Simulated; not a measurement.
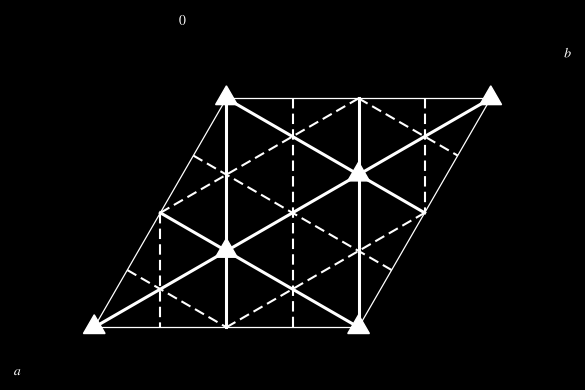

Symmetry elements of a space group, projected down c, computed from the operations of a computed or model structure of composition TiSeS.

Graphical symbols as in the International Tables (origin upper left, heights as fractions; handed screw axes are marked by their printed symbols).

> Which space group is it?

No. 156, P3m1; primitive trigonal (hexagonal lattice), point group 3m, 6 general positions a cell.

> List the elements shown.

3 axes along c at (0, 0), (1/3, 2/3), (2/3, 1/3); mirror planes holding c and [1 2 0] or [2 1 0] or [−1 1 0]; in-plane glide planes holding c and [1 2 0] or [2 1 0] or [−1 1 0]. Heights repeat every half period; positions are (a, b) fractions, modulo 1.

Timing: the PBE+D3(BJ) relaxation behind this (3 atoms in its input) took 67 s (wall time) on one thread of Arm Neoverse V1, with a peak memory of 0.5 GiB. The host was shared with other jobs. The program was a development build.
